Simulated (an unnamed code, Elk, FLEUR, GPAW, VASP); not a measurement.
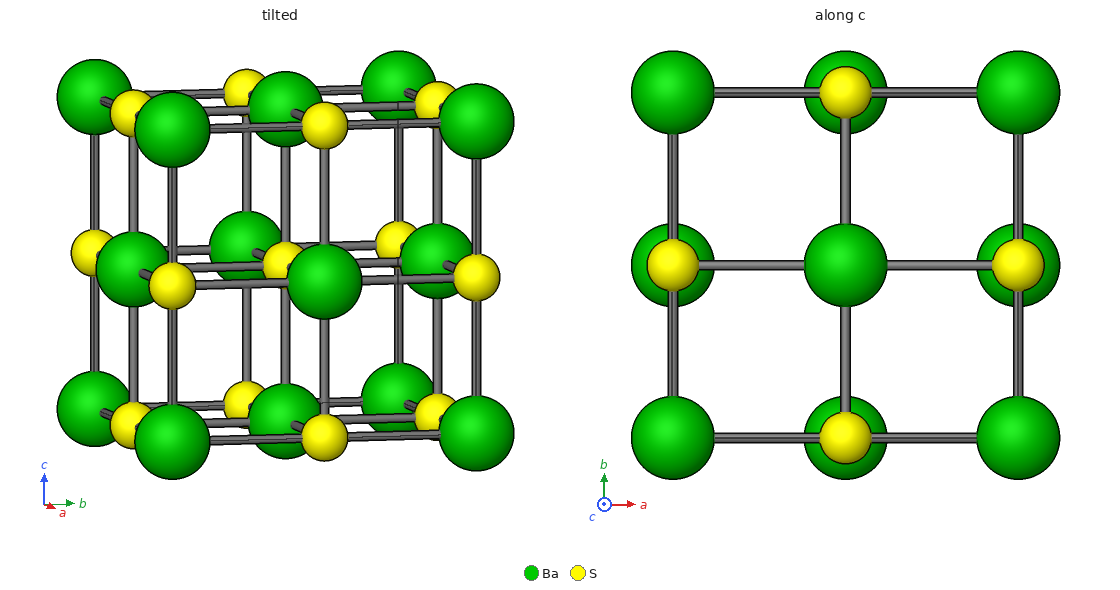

BaS, rock salt (NaCl type), space group Fm-3m (No. 225), a = 6.388 Å, b = 6.388 Å, c = 6.388 Å, α = 90.00°, β = 90.00°, γ = 90.00° (32.58 Å³/atom). Ball-and-stick representation of a periodic structure, projected slightly off an axis and along the c axis. The frame is the conventional unit cell; atoms at its boundary are shown with their periodic copies. The cell is a structure as deposited in the Crystallography Open Database.

The cell was scaled uniformly, at fixed shape and fractional positions, in six programs or potential sets. Alike in all runs: functional PBE; k mesh 7 × 7 × 7 on the run's cell of 2 atoms; occupations fermi-dirac, width 0.05 eV; no spin polarisation; no spin-orbit coupling.

Energies from unnamed-code LAPW (all-electron):

| volume (Å³/atom) | E − E(lowest point) (meV/atom) |
| --- | --- |
| 30.622 | 30.35 |
| 31.273 | 16.34 |
| 31.925 | 6.92 |
| 32.576 | 1.61 |
| 33.228 | 0.00 |
| 33.879 | 1.71 |
| 34.531 | 6.41 |

Question: What equilibrium volume and bulk modulus do these points give?

Answer: V0 = 33.21 Å³/atom (a0 = 6.428 Å), B0 = 41.7 GPa and B0′ = 4.5. V0 lies 1.9 % above the volume of the cell as given.

The same fit in all programs:

| program | V0 (Å³/atom) | a0 (Å) | B0 (GPa) | B0′ |
| --- | --- | --- | --- | --- |
| unnamed-code LAPW (all-electron) | 33.21 | 6.428 | 41.7 | 4.5 |
| Elk (all-electron) | 33.21 | 6.429 | 41.7 | 4.4 |
| unnamed code (unnamed-code PAW soft_1) | 33.21 | 6.429 | 41.8 | 4.5 |
| GPAW (PAW data 1.2.1) | 33.52 | 6.449 | 41.5 | 4.3 |
| FLEUR (all-electron) | 33.21 | 6.429 | 41.7 | 4.5 |
| VASP (PBE potentials, release 64 Ba_sv, S) | ? | ? | ? | ? |

Question: What does VASP (PBE potentials, release 64 Ba_sv, S) give?

Answer: V0 = 33.66 Å³/atom, a0 = 6.457 Å, B0 = 41.4 GPa and B0′ = 4.5. The other rows span 33.21 to 33.52 Å³/atom and 41.5 to 41.8 GPa.

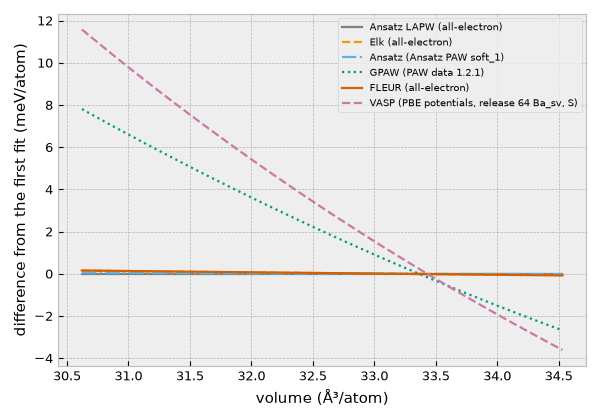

Each fitted curve, counted from its own minimum, less that of unnamed-code LAPW (all-electron). With one functional throughout, the spread comes from potentials, basis sets and numerical settings; B0′ is uncertain by a few tenths over so narrow a range.

Wall-clock times with 2 atoms in the input, where recorded: PBE equation of state in the unnamed code (2 runs), 6.7 to 32 s each on one thread. The hosts were shared, and the unnamed code was a development build.
